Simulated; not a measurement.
# C: single-point calculation

System: C (R-3m, 4 atoms in the cell).
Method: DFT, PBEsol, plane waves, PAW, no spin polarisation.

The structure derives from an entry of the Crystallography Open Database. Some settings of this run were made unusual or wrong on purpose.

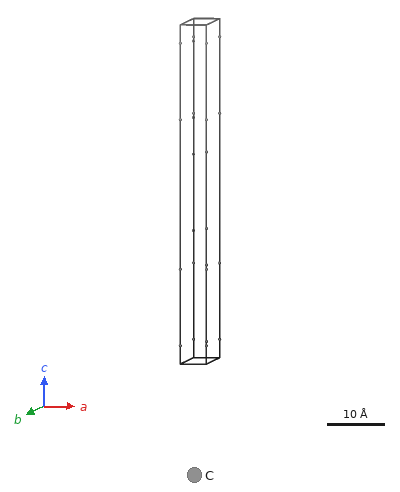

*The structure as given in the input (ball-and-stick view of the cell 3 times as large as that of the calculation, set on its symmetry axes, seen at an oblique angle). An atom can appear more than once, as a periodic image.*

The input:
```yaml
crystal:
  lattice:
    - [2.32334037, 1.34138119, 21.04158123]
    - [-2.32334037, 1.34138119, 21.04158123]
    - [0.0, -2.68276238, 21.04158123]
  atoms:
    - { symbol: C, position: [0.0540610221, 0.0540610221, 0.0540610221] }
    - { symbol: C, position: [0.9459389779, 0.9459389779, 0.9459389779] }
    - { symbol: C, position: [0.2792618812, 0.2792618812, 0.2792618812] }
    - { symbol: C, position: [0.7207381188, 0.7207381188, 0.7207381188] }
basis:
  ecutwfc: 420
kpoints:
  mp_grid: { grid: [18, 18, 18] }
hamiltonian:
  xc: pbesol
scf:
  occupations: { method: gaussian, width: 0.1 }
  max_iter: 100
output:
  forces: true
  eigenvalues: true
  stress: true
```

Run as:
```bash
dft run input.yaml --threads 2 --pin off --max-ram 5120MiB --backend cpu --events-out ev --progress --plain --runs-dir out
```

What the program printed:
```
basis.fft_grid_basis auto: the FFT boxes are laid along the combinations [[1, 0, -1], [0, 1, -1], [0, 0, 1]] of the cell's own vectors, 4.647, 4.647 and 21.212 Å long. The dense box has 32×32×144 points. Along the cell's own vectors, as sized, it would have 144×144×144, 20.25 times as many. Of the 12 symmetry operations that the crystal satisfies within crystal.symmetry.tolerance (time reversal apart; of a slab, those that keep its plane) the dense box along the cell's own vectors carries 12, and the one as laid loses 8 of those. basis.fft_grid_basis: typed keeps the cell's own vectors: state it where this run's energies or levels are differenced outside the engine with another run's, or held beside a run that keeps those vectors.
Engine: dft, x86_64-unknown-linux-gnu
Pseudopotentials: kind: paw
Pseudopotential: C, paw, valence charge 4, recommended cutoff 420 eV (normal), C.paw
Functional definition: PBEsol
  exchange = pbesol_x
  correlation = pbesol_c
Crystal: 4 atoms, lattice volume = 393.455 Å³
Basis set: ecut = 420 eV, 7745 PW (Γ), FFT grids on a1−a3, a2−a3, a3, exchange–correlation on 64×64×288 points (8 copies of the dense FFT grid, shifted against one another)
Bands: 12, of which v1, the nominal top of the filled ones, is band 8 counted from 1 (7 counted from 0)
Symmetry: 12 space group operations
Space group: R-3m (ITA 166), of the structure as read, at distance tolerance 7.3e-5 Å
k-points: 580 of 5832
Non-local potential: C, projectors of the file, l = 0: 2, l = 1: 2, l = 2: 1
PAW form: soft (Blöchl's): semilocal exchange-correlation on the pseudo side does not see the compensation charge
PAW frozen core: C, regenerated for the run's functional, and the local potential with it (the file was generated under x = pbe(κ = 0.804, μ = 0.2195149727645171), c = pbe(β = 0.06672455060314922))
PAW one-centre angular grid: C, 110 points (default); XC on 64 Gauss nodes
Initial density: superposition of atomic densities (neutral atoms: chi_scale 0, normalization atom), corrected by the library's trained network
Initial wavefunctions: pseudopotential atomic-orbital guess
Functional: x = pbesol(κ = 0.804, μ = 0.12345679012345678), c = pbesol(β = 0.046)
SCF iter   1: F=—  HF=-957.578728 eV  |F-HF|=—  |Δ(HF+E_count)|=         —  Δρ=2.98e-3  dr2=2.19e-2  ethr=1.77e-3  ⟨swp⟩=3.9  Hψ=29606  notcnv=0
preconditioner: auto → LDOS  [metal: Δε(μ)=0.017 eV  Ē_g=4.866 eV  σ=0.100 eV  W_gap=0.09  n_scr=22 (ndim 8)  ℏωp=7.5 eV  f_vac=0.628  D(μ)=11.04/eV (n_scr^D=80)  β→1.0]
SCF iter   2: F=—  HF=-957.586346 eV  |F-HF|=—  |Δ(HF+E_count)|=   7.62e-3  Δρ=1.17e-3  dr2=2.58e-3  ethr=1.37e-4  ⟨swp⟩=2.1  Hψ=15779  notcnv=0
SCF iter   3: F=—  HF=-957.586576 eV  |F-HF|=—  |Δ(HF+E_count)|=   2.29e-4  Δρ=2.76e-4  dr2=3.23e-4  ethr=1.61e-5  ⟨swp⟩=1.0  Hψ=6960  notcnv=0
SCF iter   4: F=—  HF=-957.586602 eV  |F-HF|=—  |Δ(HF+E_count)|=   2.63e-5  Δρ=8.84e-5  dr2=4.99e-5  ethr=2.02e-6  ⟨swp⟩=2.5  Hψ=12178  notcnv=0
SCF iter   5: F=—  HF=-957.586647 eV  |F-HF|=—  |Δ(HF+E_count)|=   4.51e-5  Δρ=2.71e-5  dr2=4.06e-6  ethr=3.12e-7  ⟨swp⟩=2.9  Hψ=12394  notcnv=0
SCF iter   6: F=—  HF=-957.586647 eV  |F-HF|=—  |Δ(HF+E_count)|=   1.30e-7  Δρ=1.59e-5  dr2=9.56e-7  ethr=2.54e-8  ⟨swp⟩=2.7  Hψ=12376  notcnv=0
SCF iter   7: F=-957.586647 eV  HF=-957.586647 eV  |F-HF|=4.98e-8  |Δ(HF+E_count)|=   5.15e-9  Δρ=1.63e-6  dr2=9.00e-9  ethr=6.25e-10  ⟨swp⟩=3.0  Hψ=26249  notcnv=0
SCF 1 converged in 7 iterations: F = -957.586647 eV  dr2 = 9.00e-9
  greatest PAW one-centre occupation: 0.762 electrons in one spin orbital (limit 2), on the C atom at site 3 (counted from 0), in its partial waves of l = 0
```

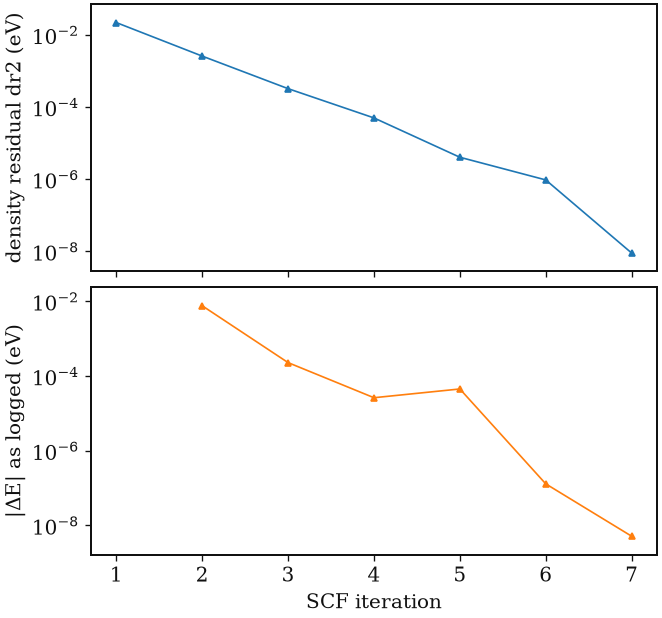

*Convergence of the self-consistent field: density residual dr2 and size of the energy change against the SCF iteration.*

The residual falls at every step.

```
SCF converged after 7 iterations
Free energy (F): -957.586647 eV
Harris-Foulkes:  -957.586647 eV  (|F-HF|=4.98e-8)
Internal energy: -957.532566 eV  (E = F + TS)
E sigma→0 (E₀):  -957.559606 eV
Entropy (-TS):   -0.054082 eV (-13.520 meV/atom)
Fermi energy:    -4.841170 eV
--- Per-component energies (eV) ---
  E_band       = -145.860062
  E_kinetic    = 272.201439
  E_local      = -1648.132565  (includes V_loc(G=0)·N_el)
  E_nonlocal   = 114.369077
  E_hartree    = 664.679372
  E_xc         = -162.205038
  E_vxc        = -199.015589  (∫ρ·V_xc dr)
  E_paw        = -371.683281  (= ΣΔE_a)
  E_vpaw       = -14.642284  (= ΣTr[D̂ρ^β])
  E_aug_tail   = 0.000000  (compensation charges beyond the density's cutoff)
  E_ewald      = 173.154029
  E_core_change = 0.084402  (= ΣΔE_core)
  E_smearing   = -0.054082  (= −TS)
  E_closure    = -0.000000  (closes the sum)
  Σ components = -957.586647   (vs F -957.586647, Δ=0.00e0)
--- Forces (eV/Å), atoms counted from 1 ---
  atom   1  C     -0.00000000    -0.00000000    -0.00079586
  atom   2  C      0.00000000     0.00000000     0.00079586
  atom   3  C     -0.00000000    -0.00000000    -0.00015240
  atom   4  C      0.00000000     0.00000000     0.00015240
  max |Σ_I F_I| component: 1.08e-19 eV/Å
--- Stress (GPa, compression-positive) ---
       -5.966450       0.000000      -0.000000
        0.000000      -5.966450       0.000000
       -0.000000       0.000000      -0.001709
  P = ⅓ Tr σ = -3.9782 GPa (-39.782 kbar)
--- Band table (eV; the first three rows and the last of 580) ---
  k-point 0: bands = ["-14.0183", "-14.0179", "-11.2751", "-11.2751", "-5.3569", "-5.3569", "-5.3568", "-5.3568", "-5.3258", "-5.3071", "-3.3918", "-3.3912"]
  k-point 1: bands = ["-14.0044", "-14.0041", "-11.3031", "-11.3030", "-5.3741", "-5.3739", "-5.3371", "-5.3369", "-5.3133", "-5.2949", "-3.4059", "-3.4053"]
  k-point 2: bands = ["-13.9631", "-13.9628", "-11.3841", "-11.3841", "-5.4219", "-5.4217", "-5.2819", "-5.2817", "-5.2764", "-5.2585", "-3.4477", "-3.4469"]
  k-point 579: bands = ["-14.0183", "-14.0179", "-11.2751", "-11.2751", "-5.3568", "-5.3568", "-5.3566", "-5.3566", "-5.3257", "-5.3071", "-3.3917", "-3.3909"]
```

Outcome:

| quantity | value |
| --- | --- |
| outcome | converged |
| space group (tolerance 0.01 Å) | R-3m (166) |
| electrons treated | 16 |
| free energy | −957.5866 eV |
| Fermi energy | −4.841 eV |
| gap on the k-point mesh | none (metallic) |
| pressure | −3.98 GPa |
| largest force (length of the vector) | 0.001 eV/Å |
| hardware | 2 threads of Intel Xeon (Granite Rapids), 32 GiB of memory available, shared host |
| wall time | 30 s (CPU time 60 s) |
| peak memory | 2.4 GiB |

Diagnosis:

This input holds a deliberate fault: a lattice typed in bohr (`crystal.lattice`). Numbers in bohr are read as ångström, so the cell is 1.89 times too large and the atoms hardly bond. The program still converged; that alone doesn't make its numbers results for the intended system.
